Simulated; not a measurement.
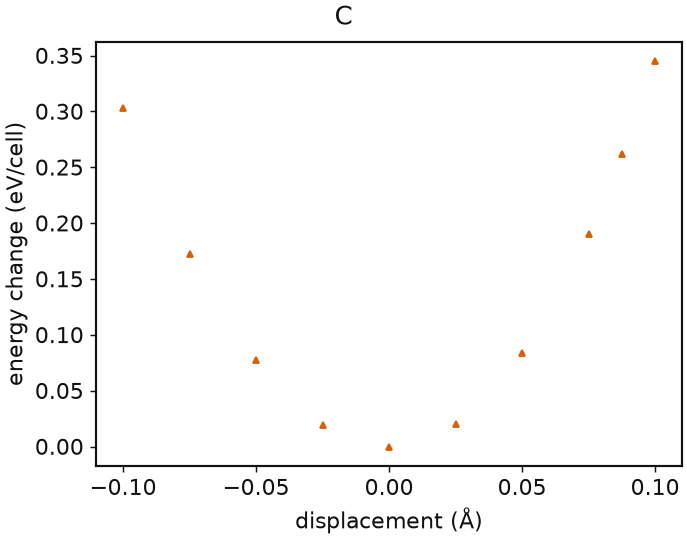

The plot gives the computed energy change against displacement for C, space group Fmmm (No. 69).

The given structure:
```yaml
crystal:
  lattice:
    - [0.00000, -4.23330, 0.00000]
    - [-2.44557, -2.11665, -3.35975]
    - [2.44557, -2.11665, -3.35975]
  atoms:
    - { symbol: C, position: [0.83329, 0.50000, 0.50000] }
    - { symbol: C, position: [0.83329, 0.00000, 0.00000] }
    - { symbol: C, position: [0.33329, 0.75000, 0.25000] }
    - { symbol: C, position: [0.33329, 0.25000, 0.75000] }
    - { symbol: C, position: [0.16671, 0.50000, 0.50000] }
    - { symbol: C, position: [0.16671, 0.00000, 0.00000] }
    - { symbol: C, position: [0.66671, 0.75000, 0.25000] }
    - { symbol: C, position: [0.66671, 0.25000, 0.75000] }
```

How it was computed, with an electronic-structure code: one atom of a crystal moved along a line, all else fixed, by plane-wave density functional theory with PAW datasets, free energies less that of the undisturbed cell, pressure positive in compression; scalar-relativistic. Level: LDA, no spin polarisation.

- wave cutoff: 420 eV
- k mesh: 10×10×10
- occupations: Gaussian
- smearing width: 0.03 eV
- k shift: (0, 0, 0) (mesh steps)
- start: relaxed
- moved atom: 1
- direction: (0.7071, 0.7071, 0) (Cartesian unit vector)

From this curve and the settings, what does the calculation give for the force along the direction (sum over moved atoms) and pressure at the same points?

The force along the direction (sum over moved atoms) falls from 5.9 eV/Å at displacement −0.1000 Å to −7.2 eV/Å at 0.1000 Å, and changes sign near 0.000 Å. The pressure goes from 1.216 GPa at displacement −0.1000 Å to 1.392 GPa at 0.1000 Å, not monotonically, with a low of 0.011 GPa at 0.0000 Å.

```tsv
displacement (Å)	force along the direction (sum over moved atoms) (eV/Å)	pressure (GPa)
-0.1000	5.9	1.216
-0.0750	4.5	0.702
-0.0500	3.1	0.323
-0.0250	1.6	0.090
0.0000	0.0	0.011
0.0250	-1.7	0.091
0.0500	-3.4	0.343
0.0750	-5.2	0.774
0.0875	-6.2	1.059
0.1000	-7.2	1.392
```

Caveats: narrow smearing for a metal.

Cost: 10 of the runs behind this (LDA single point; inputs of 8 atoms) needed 13 to 37 s of wall time each (median 36 s), on one thread of Arm Neoverse V2. Launch command: `dft run input.yaml --threads 1 --pin off --max-ram 2560MiB --backend cpu --events-out ev --progress --plain --runs-dir out`. The hosts were shared with other jobs. The program was a development build.
